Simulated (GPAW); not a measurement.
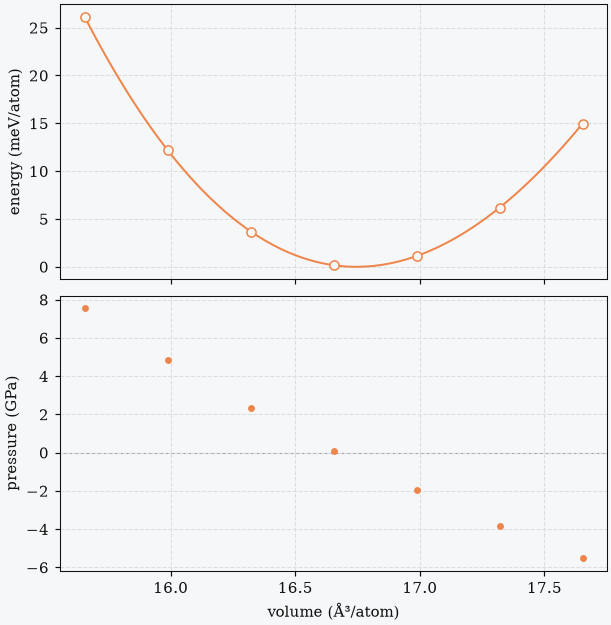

The picture above shows the energy and pressure against volume for TiAl, space group P-6m2 (No. 187).

Cell as given: a = 2.867 Å, b = 2.867 Å, c = 4.678 Å, α = 90.00°, β = 90.00°, γ = 120.00°; 2 atoms.

How it was computed, with GPAW 26.7.0: PAW DFT in plane waves, on a grid or in atomic orbitals, no spin polarisation; energies at scaled volumes of the given cell, shape and fractions fixed, counted from the fit's minimum, third-order Birch-Murnaghan fit. Level: PBE.

k mesh 11×11×6; occupations Fermi–Dirac; smearing width 0.05 eV; potentials GPAW PAW data sets (gpaw data 1.2.1); wave cutoff 600 eV; program settings basis pw.

Give the values behind the plot as a table.

| volume (Å³/atom) | energy (meV/atom) | pressure (GPa) |
| --- | --- | --- |
| 15.65 | 26.15 | 7.56 |
| 15.99 | 12.23 | 4.83 |
| 16.32 | 3.68 | 2.34 |
| 16.65 | 0.18 | 0.09 |
| 16.99 | 1.13 | −1.97 |
| 17.32 | 6.17 | −3.83 |
| 17.65 | 14.96 | −5.52 |

Note: shape and atomic fractions are frozen while scaling, which makes layered, chain and framework solids too stiff.

Timing: the PBE equation of state behind this (2 atoms in its input) took 3 min of wall time on one thread of Arm Neoverse V1. The host was shared, so the time is rough.
